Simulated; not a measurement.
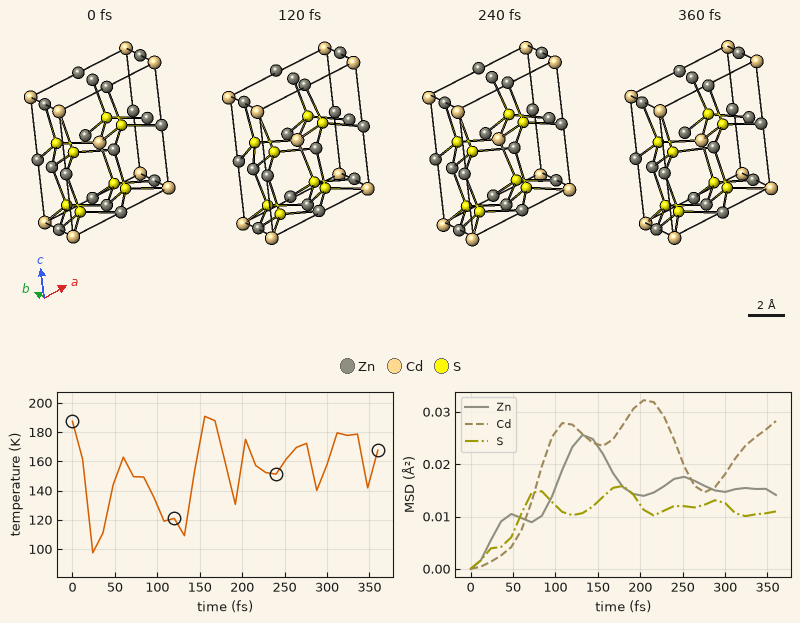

First-principles dynamics of a 16-atom cell of Zn$_{3}$CdS$_{4}$ (set up in P-43m), 360 fs long. Frames and the history of the run. The picture is a ball-and-stick view of the reduced simulation cell, seen slightly off an axis. Bonds to atoms that aren't drawn are left out. Lengths and directions refer to the drawn axes.

All numbers below come from DFT PBE, scalar-relativistic, plane waves, PAW. Set-up: plane-wave cutoff 420 eV; k-point mesh 2 × 2 × 2; Fermi-Dirac smearing 0.02 eV; Langevin thermostat and barostat (NPT); set temperature 200 K; time step 12 fs; friction 0.005 per fs; target pressure 0 GPa.

Input
```yaml
crystal:
  lattice:
    - [-5.51101202, 5.51101202, 0.0]
    - [0.0, 5.51101202, -5.51101202]
    - [-5.51101202, 0.0, -5.51101202]
  atoms:
    - { symbol: Zn, position: [0.0, 0.5, 0.0] }
    - { symbol: Zn, position: [0.5, 0.0, 0.5] }
    - { symbol: Zn, position: [0.5, 0.5, 0.0] }
    - { symbol: Zn, position: [0.0, 0.0, 0.5] }
    - { symbol: Zn, position: [0.5, 0.0, 0.0] }
    - { symbol: Zn, position: [0.0, 0.5, 0.5] }
    - { symbol: Cd, position: [0.5, 0.5, 0.5] }
    - { symbol: Cd, position: [0.0, 0.0, 0.0] }
    - { symbol: S, position: [0.631340095, 0.631340095, 0.105979715] }
    - { symbol: S, position: [0.131340095, 0.131340095, 0.605979715] }
    - { symbol: S, position: [0.631340095, 0.105979715, 0.631340095] }
    - { symbol: S, position: [0.131340095, 0.605979715, 0.131340095] }
    - { symbol: S, position: [0.105979715, 0.631340095, 0.631340095] }
    - { symbol: S, position: [0.605979715, 0.131340095, 0.131340095] }
    - { symbol: S, position: [0.631340095, 0.631340095, 0.631340095] }
    - { symbol: S, position: [0.131340095, 0.131340095, 0.131340095] }
basis:
  ecutwfc: 420
kpoints:
  mp_grid: { grid: [2, 2, 2], shift: [0.5, 0.5, 0.5] }
hamiltonian:
  xc: pbe
scf:
  occupations: { method: fermi_dirac, width: 0.02 }
  lower_state_search: "off"
  convergence: { dr2_threshold: 1.0e-07 }
output:
  forces: true
  stress: true
md:
  timestep: 12.0
  n_steps: 30
  ensemble: npt_langevin
  temperature: 200.0
  initial_velocities: maxwell_boltzmann
  seed: 71267
  friction: 0.005
  pressure: 0.0
```

Launched with:
```bash
dft run input.yaml --threads 4 --pin off --max-ram 5120MiB --backend cpu --events-out ev --progress --plain --runs-dir out
```

**What do the frames and curves show?**

Root-mean-square distances from the starting positions over the second half, with the common drift of all atoms taken out: Cd 0.16 Å, Zn 0.12 Å, S 0.11 Å. That is small against the typical shortest distance between atoms in the first frame, about 2.3 Å: the atoms vibrate about their sites and the arrangement holds. Over the second half the temperature averages 161 K (spread ±14 K). The potential energy in the second half lies on average 18.0 meV per atom above the first frame. The mean pressure there is −0.9 GPa. The volume ends +4.0 % from the start. The conserved quantity stays between 0 and 1.6 meV per atom of its start. A straight-line fit has a slope that amounts to −0.14 meV per atom over 360 fs (0.7 % of the mean kinetic energy), and the ripple about it is 9.2 % of the kinetic energy's fluctuation. That is tolerable for a short run, though not tight (an offset or drift over 2 % of the kinetic energy, or a ripple over 7 %). The time step of 12 fs is long for the fastest vibrations here (lightest element sulfur).

The run took about 6 core-minutes on a shared host.
